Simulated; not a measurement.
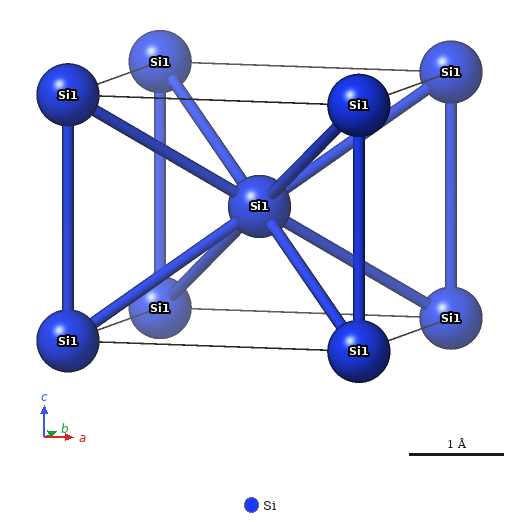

**Figure 1.** The structure (ball-and-stick view of the cell 2 times as large as that of the calculation, set on its symmetry axes, seen slightly off an axis; atoms are numbered from 1 in the order of the input). An atom can appear more than once, as a periodic image. Near neighbours in the periodic cell (some may lie outside the picture): Si has 10 Si at 2.64 to 2.65 Å.

# Two runs on Si

System: Si (I4/mmm, 1 atom in the cell).
Method of the first run: Kohn-Sham DFT of a periodic cell, HSE06 form with a typed share of exact exchange, built-in PAW, no spin polarisation.

The structure derives from a Materials Project entry. Text and figures count atoms from 1; the logs count them from 0 in places.

Input, the first run:
```yaml
crystal:
  lattice:
    - [-1.62691493, 1.62691493, 1.32032985]
    - [1.62691493, -1.62691493, 1.32032985]
    - [1.62691493, 1.62691493, -1.32032985]
  atoms:
    - { symbol: Si, position: [0.0, 0.0, 0.0] }
hamiltonian:
  xc: { exchange: pbe, correlation: pbe, exx: { coeff: 0.25, omega: 0.1 } }
  pseudopotentials: { kind: paw }
kpoints:
  mp_grid: { grid: [7, 7, 7] }
scf:
  occupations: { method: fermi_dirac, width: 0.05 }
output:
  forces: true
  stress: true
  eigenvalues: true
```

Launched with:
```bash
dft run input.yaml --threads 2 --pin off --max-ram 5632MiB --backend cpu --events-out ev --progress --plain --runs-dir out
```

Hardware: 2 threads of AMD EPYC (Zen 3), 12 GiB of memory available, shared host.

Output, shortened to warnings, some set-up lines, iterations and results (the first run):
```
Warning: output.stress: scf.convergence.dr2_threshold = 1e-7 eV (the SCF's general default) is looser than the 1e-10 eV advised for a printed stress (1e-10 eV for each atom of the cell: 1). What an SCF threshold leaves in a stress goes as its square root, and in the free energy as the threshold itself, and one threshold admits the most on a small cell: of the crystals measured, under no hybrid …
Warning: output.stress: scf.exx.energy_threshold = 1e-6 eV is looser than the 1e-8 eV advised for a stress under a hybrid functional (1e-8 eV for each atom of the cell: 1). Every SCF of the exchange loop can meet its threshold on dr2 while the loop round them stops early: no threshold on dr2 bounds what that leaves in the stress. Set scf.exx.energy_threshold to 1e-8 eV or tighter. The threshold …
Basis set: ecut = 420 eV, 273 PW (Γ), exchange–correlation on 36×36×36 points (8 copies of the dense FFT grid, shifted against one another)
Symmetry: 16 space group operations
k-points: 40 of 343
Initial density: superposition of atomic densities (neutral atoms: chi_scale 0, normalization atom), corrected by the library's trained network
[...]
SCF iter   1: F=—  HF=-635.313332 eV  |F-HF|=—  |Δ(HF+E_count)|=         —  Δρ=1.98e-3  dr2=3.30e-4  ethr=1.77e-3  ⟨swp⟩=6.0  Hψ=1137  notcnv=0
SCF iter   2: F=—  HF=-635.313388 eV  |F-HF|=—  |Δ(HF+E_count)|=   5.55e-5  Δρ=9.54e-4  dr2=7.03e-5  ethr=8.25e-6  ⟨swp⟩=2.4  Hψ=367  notcnv=0  defer=7
SCF iter   3: F=—  HF=-635.313416 eV  |F-HF|=—  |Δ(HF+E_count)|=   2.82e-5  Δρ=5.54e-5  dr2=1.81e-7  ethr=3.60e-9  ⟨swp⟩=4.0  Hψ=811  notcnv=0  defer=1
SCF iter   4: F=—  HF=-635.313416 eV  |F-HF|=—  |Δ(HF+E_count)|=   1.48e-7  Δρ=4.46e-6  dr2=1.96e-9  ethr=3.60e-9  ⟨swp⟩=2.0  Hψ=325  notcnv=0  defer=1
SCF iter   5: F=-635.313416 eV  HF=-635.313416 eV  |F-HF|=3.98e-12  |Δ(HF+E_count)|=  4.34e-11  Δρ=9.93e-7  dr2=5.02e-11  ethr=4.90e-11  ⟨swp⟩=3.0  Hψ=385  notcnv=0  defer=1
SCF 1 converged in 5 iterations: F = -635.313416 eV  dr2 = 5.02e-11
SCF iter   1: F=—  HF=-635.671034 eV  |F-HF|=—  |Δ(HF+E_count)|=         —  Δρ=3.29e-3  dr2=1.90e-3  ethr=3.81e-5  ⟨swp⟩=3.7  Hψ=1172  notcnv=0
SCF iter   2: F=—  HF=-635.671493 eV  |F-HF|=—  |Δ(HF+E_count)|=   4.59e-4  Δρ=1.64e-3  dr2=4.23e-4  ethr=3.81e-5  ⟨swp⟩=2.0  Hψ=319  notcnv=0
SCF iter   3: F=—  HF=-635.671432 eV  |F-HF|=—  |Δ(HF+E_count)|=   6.14e-5  Δρ=1.40e-4  dr2=5.27e-6  ethr=9.37e-6  ⟨swp⟩=2.1  Hψ=330  notcnv=0
SCF iter   4: F=-635.671438 eV  HF=-635.671438 eV  |F-HF|=2.06e-7  |Δ(HF+E_count)|=   6.71e-6  Δρ=7.91e-5  dr2=5.73e-7  ethr=7.01e-8  ⟨swp⟩=3.9  Hψ=589  notcnv=0
SCF 2 stopped early in 4 iterations: F = -635.671438 eV  dr2 = 5.73e-7
SCF iter   1: F=—  HF=-635.671443 eV  |F-HF|=—  |Δ(HF+E_count)|=         —  Δρ=2.45e-5  dr2=3.09e-8  ethr=1.99e-7  ⟨swp⟩=4.2  Hψ=650  notcnv=0
SCF iter   2: F=-635.671444 eV  HF=-635.671444 eV  |F-HF|=8.48e-10  |Δ(HF+E_count)|=   1.32e-8  Δρ=1.28e-5  dr2=8.77e-9  ethr=7.52e-10  ⟨swp⟩=3.4  Hψ=404  notcnv=0  defer=3
SCF 3 converged in 2 iterations: F = -635.671444 eV  dr2 = 8.77e-9
  Residual-converged pass: ⟨swp⟩=2.7  Hψ=358  notcnv=0  max |occ|·‖R‖ = 1.8e-6 eV (tolerance 2.4e-6 eV)  dr2=8.82e-9  dr2_onsite=7.38e-10  max |Δocc| = 1.5e-11
hybrid outer 2: dexx = +1.100e-8 eV, tail = 1.91e-8 eV, Δε = 6.22e-4 eV (about 1.26e-4 eV left of the loop's levels)
hybrid SCF converged: 2 outer / 6 inner (+5 warm-up), last move |dexx| = 1.10e-8 eV, tail = 1.91e-8 eV
Stability not checked: this state was not tested for a lower state beside it, because the functional holds exact exchange (a hybrid, or Hartree-Fock), whose exchange loop this test does not read (fock_operator; see scf.lower_state_search)
Free energy (F): -635.671444 eV
Frozen-core exchange: fock
Harris-Foulkes:  -635.671444 eV  (|F-HF|=8.48e-10)
Internal energy: -635.667656 eV  (E = F + TS)
E sigma→0 (E₀):  -635.669550 eV
Entropy (-TS):   -0.003787 eV (-3.787 meV/atom)
Fermi energy:    11.352753 eV
--- Per-component energies (eV) ---
  E_band       = 17.480033
  E_kinetic    = 41.813747
  E_local      = 4.081807  (includes V_loc(G=0)·N_el)
  E_nonlocal   = 24.662926
  E_hartree    = 0.455032
  E_xc         = -44.919307
  E_vxc        = -38.643608  (∫ρ·V_xc dr)
  E_exx        = -6.279649  (= α·E_x^exact, valence–valence)
  E_paw        = -517.551532  (= ΣΔE_a)
  E_vpaw       = -2.785622  (= ΣTr[D̂ρ^β])
  E_aug_tail   = 0.000007  (compensation charges beyond the density's cutoff)
  E_ewald      = -137.870934
  E_core_change = -0.059753  (= ΣΔE_core)
  E_smearing   = -0.003787  (= −TS)
  E_closure    = 0.000000  (closes the sum)
  Σ components = -635.671444   (vs F -635.671444, Δ=0.00e0)
--- Forces (eV/Å), atoms counted from 1 ---
  atom   1  Si     0.00000000    -0.00000000    -0.00000000
  max |Σ_I F_I| component: 1.97e-31 eV/Å
--- Stress (GPa, compression-positive) ---
        2.138893      -0.000000      -0.000000
       -0.000000       2.138893       0.000000
       -0.000000       0.000000      -0.414232
  P = ⅓ Tr σ = 1.2879 GPa (12.879 kbar)
```

For the second run the input was changed thus:
```diff
-  xc: { exchange: pbe, correlation: pbe, exx: { coeff: 0.25, omega: 0.1 } }
+  xc: { exchange: pbe, correlation: pbe, exx: { coeff: 0.25, omega: 0.4 } }
```

What does this change do to the results?

The total energies belong to different methods, so their difference says nothing on which is more stable or more accurate. The pressure goes from 1.29 to 2.14 GPa. The number of SCF iterations is the same.

Output, shortened to warnings, some set-up lines, iterations and results (the second run):
```
Warning: output.stress: scf.convergence.dr2_threshold = 1e-7 eV (the SCF's general default) is looser than the 1e-10 eV advised for a printed stress (1e-10 eV for each atom of the cell: 1). What an SCF threshold leaves in a stress goes as its square root, and in the free energy as the threshold itself, and one threshold admits the most on a small cell: of the crystals measured, under no hybrid …
Warning: output.stress: scf.exx.energy_threshold = 1e-6 eV is looser than the 1e-8 eV advised for a stress under a hybrid functional (1e-8 eV for each atom of the cell: 1). Every SCF of the exchange loop can meet its threshold on dr2 while the loop round them stops early: no threshold on dr2 bounds what that leaves in the stress. Set scf.exx.energy_threshold to 1e-8 eV or tighter. The threshold …
Basis set: ecut = 420 eV, 273 PW (Γ), exchange–correlation on 36×36×36 points (8 copies of the dense FFT grid, shifted against one another)
Symmetry: 16 space group operations
k-points: 40 of 343
Initial density: superposition of atomic densities (neutral atoms: chi_scale 0, normalization atom), corrected by the library's trained network
[...]
SCF iter   1: F=—  HF=-635.313373 eV  |F-HF|=—  |Δ(HF+E_count)|=         —  Δρ=1.97e-3  dr2=3.25e-4  ethr=1.77e-3  ⟨swp⟩=6.0  Hψ=1137  notcnv=0
SCF iter   2: F=—  HF=-635.313430 eV  |F-HF|=—  |Δ(HF+E_count)|=   5.72e-5  Δρ=9.50e-4  dr2=6.94e-5  ethr=8.14e-6  ⟨swp⟩=2.4  Hψ=367  notcnv=0  defer=7
SCF iter   3: F=—  HF=-635.313459 eV  |F-HF|=—  |Δ(HF+E_count)|=   2.85e-5  Δρ=5.50e-5  dr2=1.78e-7  ethr=3.54e-9  ⟨swp⟩=4.0  Hψ=812  notcnv=0  defer=1
SCF iter   4: F=—  HF=-635.313459 eV  |F-HF|=—  |Δ(HF+E_count)|=   1.45e-7  Δρ=4.40e-6  dr2=1.91e-9  ethr=3.54e-9  ⟨swp⟩=2.0  Hψ=325  notcnv=0  defer=1
SCF iter   5: F=-635.313459 eV  HF=-635.313459 eV  |F-HF|=3.64e-12  |Δ(HF+E_count)|=  3.44e-11  Δρ=9.77e-7  dr2=4.87e-11  ethr=4.78e-11  ⟨swp⟩=3.0  Hψ=385  notcnv=0  defer=1
SCF 1 converged in 5 iterations: F = -635.313459 eV  dr2 = 4.87e-11
SCF iter   1: F=—  HF=-635.675411 eV  |F-HF|=—  |Δ(HF+E_count)|=         —  Δρ=2.80e-3  dr2=1.20e-3  ethr=2.81e-5  ⟨swp⟩=3.8  Hψ=1183  notcnv=0
SCF iter   2: F=—  HF=-635.674828 eV  |F-HF|=—  |Δ(HF+E_count)|=   5.83e-4  Δρ=1.15e-3  dr2=1.92e-4  ethr=2.74e-5  ⟨swp⟩=2.0  Hψ=320  notcnv=0
SCF iter   3: F=—  HF=-635.674921 eV  |F-HF|=—  |Δ(HF+E_count)|=   9.28e-5  Δρ=1.63e-4  dr2=3.90e-6  ethr=4.45e-6  ⟨swp⟩=2.0  Hψ=320  notcnv=0
SCF iter   4: F=-635.674920 eV  HF=-635.674920 eV  |F-HF|=3.06e-8  |Δ(HF+E_count)|=   1.03e-6  Δρ=2.73e-5  dr2=1.22e-7  ethr=7.70e-8  ⟨swp⟩=3.5  Hψ=512  notcnv=0
SCF 2 stopped early in 4 iterations: F = -635.674920 eV  dr2 = 1.22e-7
SCF iter   1: F=—  HF=-635.674919 eV  |F-HF|=—  |Δ(HF+E_count)|=         —  Δρ=1.28e-5  dr2=1.52e-8  ethr=5.06e-8  ⟨swp⟩=4.9  Hψ=777  notcnv=0
SCF iter   2: F=-635.674919 eV  HF=-635.674919 eV  |F-HF|=1.25e-9  |Δ(HF+E_count)|=  8.50e-10  Δρ=4.21e-6  dr2=2.30e-9  ethr=3.24e-10  ⟨swp⟩=3.0  Hψ=393  notcnv=0
SCF 3 converged in 2 iterations: F = -635.674919 eV  dr2 = 2.30e-9
  Residual-converged pass: ⟨swp⟩=2.9  Hψ=364  notcnv=0  max |occ|·‖R‖ = 2.3e-6 eV (tolerance 2.4e-6 eV)  dr2=2.28e-9  dr2_onsite=2.35e-10  max |Δocc| = 6.4e-12
hybrid outer 2: dexx = +5.161e-9 eV, tail = 5.10e-9 eV, Δε = 3.41e-4 eV (about 4.68e-5 eV left of the loop's levels)
hybrid SCF converged: 2 outer / 6 inner (+5 warm-up), last move |dexx| = 5.16e-9 eV, tail = 5.10e-9 eV
Stability not checked: this state was not tested for a lower state beside it, because the functional holds exact exchange (a hybrid, or Hartree-Fock), whose exchange loop this test does not read (fock_operator; see scf.lower_state_search)
Free energy (F): -635.674919 eV
Frozen-core exchange: fock
Harris-Foulkes:  -635.674919 eV  (|F-HF|=1.25e-9)
Internal energy: -635.669184 eV  (E = F + TS)
E sigma→0 (E₀):  -635.672052 eV
Entropy (-TS):   -0.005734 eV (-5.734 meV/atom)
Fermi energy:    11.322275 eV
--- Per-component energies (eV) ---
  E_band       = 19.302747
  E_kinetic    = 41.835403
  E_local      = 3.973927  (includes V_loc(G=0)·N_el)
  E_nonlocal   = 24.769581
  E_hartree    = 0.458924
  E_xc         = -47.773316
  E_vxc        = -40.827386  (∫ρ·V_xc dr)
  E_exx        = -4.318132  (= α·E_x^exact, valence–valence)
  E_paw        = -516.686854  (= ΣΔE_a)
  E_vpaw       = -2.730438  (= ΣTr[D̂ρ^β])
  E_aug_tail   = 0.000007  (compensation charges beyond the density's cutoff)
  E_ewald      = -137.870934
  E_core_change = -0.057791  (= ΣΔE_core)
  E_smearing   = -0.005734  (= −TS)
  E_closure    = 0.000000  (closes the sum)
  Σ components = -635.674919   (vs F -635.674919, Δ=0.00e0)
--- Forces (eV/Å), atoms counted from 1 ---
  atom   1  Si     0.00000000    -0.00000000    -0.00000000
  max |Σ_I F_I| component: 1.97e-31 eV/Å
--- Stress (GPa, compression-positive) ---
        4.451373      -0.000000      -0.000000
       -0.000000       4.451373       0.000000
       -0.000000       0.000000      -2.489696
  P = ⅓ Tr σ = 2.1377 GPa (21.377 kbar)
```

The two runs side by side:

| quantity | the first run | the second run |
| --- | --- | --- |
| outcome | converged | converged |
| free energy per atom (eV) | −635.6714 | −635.6749 |
| energy per atom, smearing taken to zero (eV) | −635.6695 | −635.6721 |
| gap on the mesh (eV) | 0.00 | 0.00 |
| pressure (GPa) | 1.29 | 2.14 |
| largest force (eV/Å) | 0.000 | 0.000 |
| SCF iterations | 11 | 11 |
| irreducible k-points | 40 | 40 |
| plane waves at Γ | 273 | 273 |
| wall time (shared host) | 5.1 s | 4.7 s |

For both runs: Warnings: the exchange loop's threshold is looser than advised for the stress; the SCF threshold is looser than advised for the printed stress.
